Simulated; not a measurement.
System: fluorite-type CaF$_{2}$, space group Fm-3m (No. 225), 3 atoms in the primitive cell. The cell is scaled uniformly. Computed with an electronic-structure code: LDA, built-in PAW set, no spin polarisation, no spin-orbit coupling, 10×10×10 k mesh, 420 eV cutoff, Fermi-Dirac smearing of 0.03 eV.

At a = 5.463 Å the lowest conduction level lies 6.92 eV (Γ) above the valence top at X.

**How does this level move from a = 5.351 Å to a = 5.570 Å?**

Γ falls by 0.70 eV. A straight line against ln V has a slope of −5.9 eV at Γ.

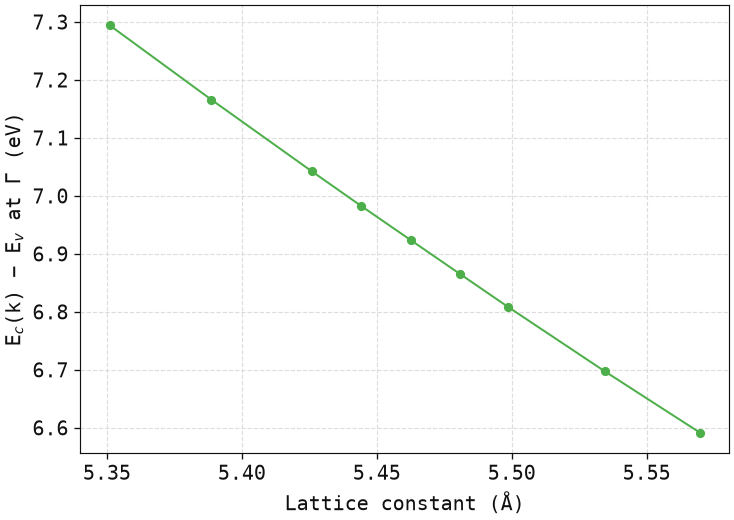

Lowest conduction level at Γ, counted from the valence-band top at X.

```csv
cell,Γ (eV),pressure (GPa)
a = 5.351 Å,7.29,−1.4
a = 5.389 Å,7.17,−3.3
a = 5.426 Å,7.04,−5.0
a = 5.444 Å,6.98,−5.7
a = 5.463 Å,6.92,−6.5
a = 5.481 Å,6.87,−7.2
a = 5.499 Å,6.81,−7.8
a = 5.534 Å,6.70,−9.0
a = 5.570 Å,6.59,−10.0
```

The PAW data sets were made with another functional. LDA, GGA and most meta-GGA functionals understate gaps.

Cost: 9 timed runs behind this (inputs of 3 atoms) needed 2.2 to 12 s of wall time each (median 2.7 s), on one thread of Arm Neoverse V1 or Arm Neoverse V2. The hosts were shared, and the program was a development build.
